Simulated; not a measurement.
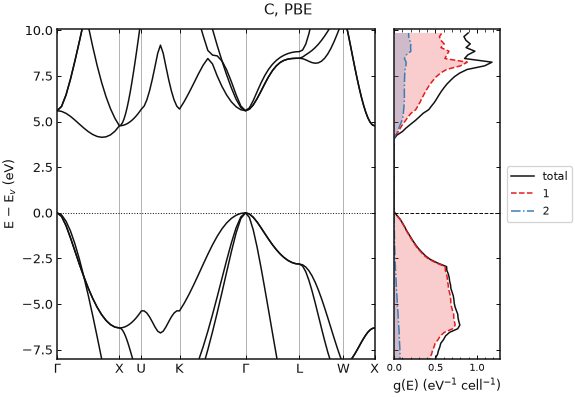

Band structure and density of states. Energies are counted from the top of the valence band. The path runs straight from each named point to the next. The partial curves are projected on Löwdin-orthogonalised atomic shells.

System: C, space group Fd-3m (No. 227), 2 atoms in the cell; a = 2.52 Å, b = 2.52 Å, c = 2.52 Å, α = 60.00°, β = 60.00°, γ = 60.00°.

Level of theory: DFT, PBE, PAW with the program's default frozen-core files, scalar-relativistic, no spin polarisation, 20×20×20 k mesh.

Question: Assign each number in the legend. The candidates: C 2p, C 2s.

Answer: 1 is C 2p; 2 is C 2s.

Question: Metal, semiconductor or insulator, and what is the gap?

Answer: The bands leave a gap. The gap along this path is 4.14 eV and indirect, from the valence-band top at Γ to the conduction-band bottom between Γ and X; the smallest direct gap is 5.59 eV, at Γ.

A run of the calculation behind this (2 atoms in its input) took 22 s of wall time on one thread of Arm Neoverse V1. The host was shared, and the program was a development build.
